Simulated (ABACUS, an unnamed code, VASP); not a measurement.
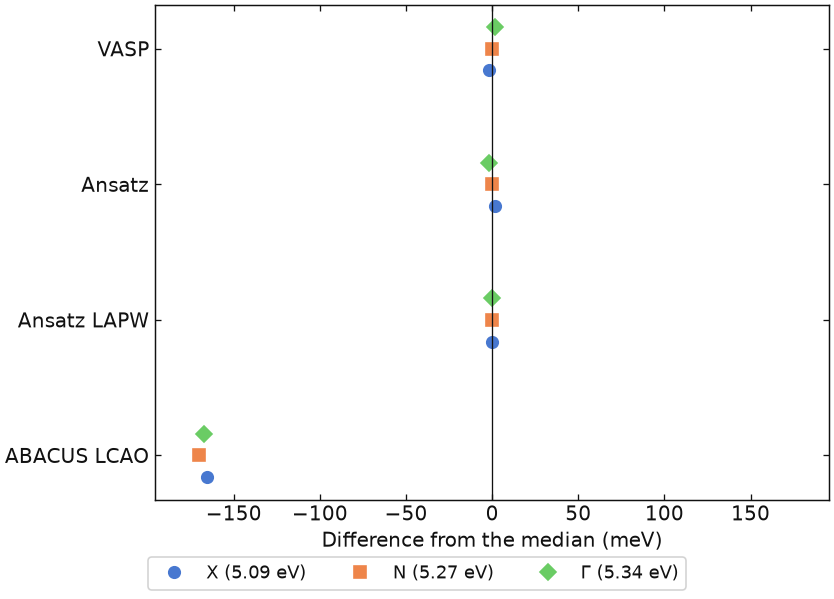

Lowest conduction level at each named k point, counted from the valence-band top at Γ, for ZrSiO₄, space group I4_1/amd, 12 atoms in the primitive cell, volume scaled by a factor 0.94; a = 6.472 Å, c = 5.860 Å (tetragonal axes). Four runs by three programs used PBE (no spin polarisation, no spin-orbit coupling) on the same cell and 6×6×6 k mesh. The plot shows each result less the median of the plane-wave and all-electron runs, which the legend gives. In reduced coordinates of the cell that was run, X is (0, 0, 0.5) and N is (0, 0.5, 0). The cell is at 24 GPa in the unnamed code.

Question: What spread should one expect between these programs?

Answer: The plane-wave and all-electron programs (unnamed code, unnamed-code LAPW and VASP) agree within 5 meV at these points. ABACUS LCAO departs by up to −170 meV (at N).

```
    program          kind  valence electrons  X (eV)  N (eV)  Γ (eV)
ABACUS LCAO   local basis                 80   4.926   5.097   5.173
unnamed-code LAPW  all-electron                  –   5.092   5.268   5.341
    unnamed   plane waves                 80   5.094   5.268   5.339
       VASP   plane waves                 80   5.090   5.268   5.343
```

Settings. PseudoDojo NC SR 0.4.1 PBE standard, DZP LCAO (the cutoffs set its grid) basis, Fermi-Dirac smearing of 0.05 eV (ABACUS 3.10.1). all-electron LAPW, Fermi-Dirac smearing of 0.05 eV (unnamed code). Unnamed-code PAW, 420 eV cutoff, Fermi-Dirac smearing of 0.05 eV (unnamed code). VASP PAW PBE potentials, release 64 (Zr_sv, Si, O), 520 eV cutoff, Fermi-Dirac smearing of 0.05 eV (VASP 6.6.1).

LDA, GGA and most meta-GGA functionals understate gaps. ABACUS LCAO: the atomic orbitals were generated for these runs and aren't a published set. ABACUS LCAO: the basis of atomic orbitals isn't converged, which shifts gaps and empty levels.

Wall-clock times with 12 atoms in the input: PBE single point in the unnamed code (2 runs), 3 to 87 s each on 4 to 8 threads. They ran on various Arm Neoverse and Intel Xeon processors. The hosts were shared, so the times are rough. The unnamed code was a development build.
